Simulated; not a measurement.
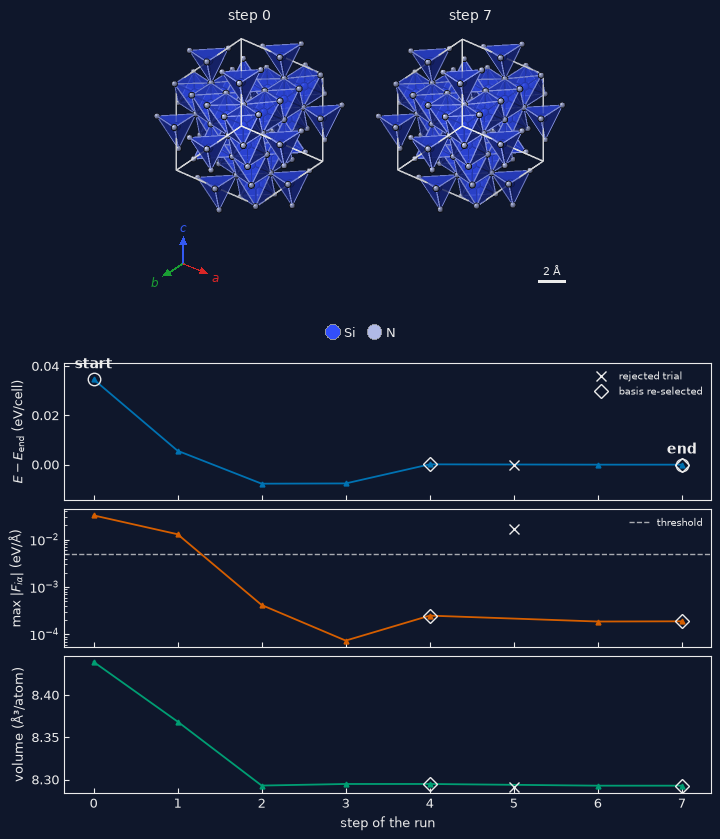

First and last geometry of a relaxation of crystalline Si3N4 (set up in Fd-3m), with the history of the run. Style: polyhedral. Shown: the conventional cell (4 times the calculation's cell), from a free direction. Lengths and directions refer to the drawn axes.

Case: relaxed again under DFT PBEsol, scalar-relativistic, plane waves, PAW.

The calculation used DFT PBEsol, scalar-relativistic, plane waves, PAW. Settings: plane-wave cutoff 420 eV; k-point mesh 6 × 6 × 6; occupations gaussian; smearing width 0.02 eV; no spin polarisation; cell and atoms relaxed; force threshold 0.005 eV/Å; at most 50 steps.

What do the curves and the structures tell?

Answer. It converged. Over 4 accepted moves (7 points after the start) the energy falls by 34.6 meV per cell of the calculation. Largest force component: 0.033 eV/Å at the start, 0.00019 eV/Å at the end. Pressure: −5.28 GPa at the start and −0.04 GPa at the end. The line search rejected the trial step at point 5 of the run, counted from 0. The SCF was repeated twice at an unchanged geometry on a basis and grid sized afresh for the cell, which shifted the energy by 7.7 meV per cell of the calculation at most. No atom moves by more than 0.005 Å relative to the cell. The drawn cell changes as follows: a = b = c 7.789 → 7.744 Å (−0.6 %); the volume changes by −1.7 %. Among the contacts that change: N–Si 1.891 → 1.880 Å, N–Si 1.787 → 1.777 Å. The space group stays Fd-3m (No. 227).

Cost: the PBEsol cell relaxation behind this (14 atoms in its input) took 29 s (wall time) on 4 threads of Intel Xeon at 2.5 GHz (Skylake/Cascade Lake), with a peak memory of 0.53 GiB. Launch command: `dft run input.yaml --threads 4 --pin off --max-ram 10240MiB --backend cpu --events-out ev --progress --plain --runs-dir out`. The host was shared, and the program was a development build.
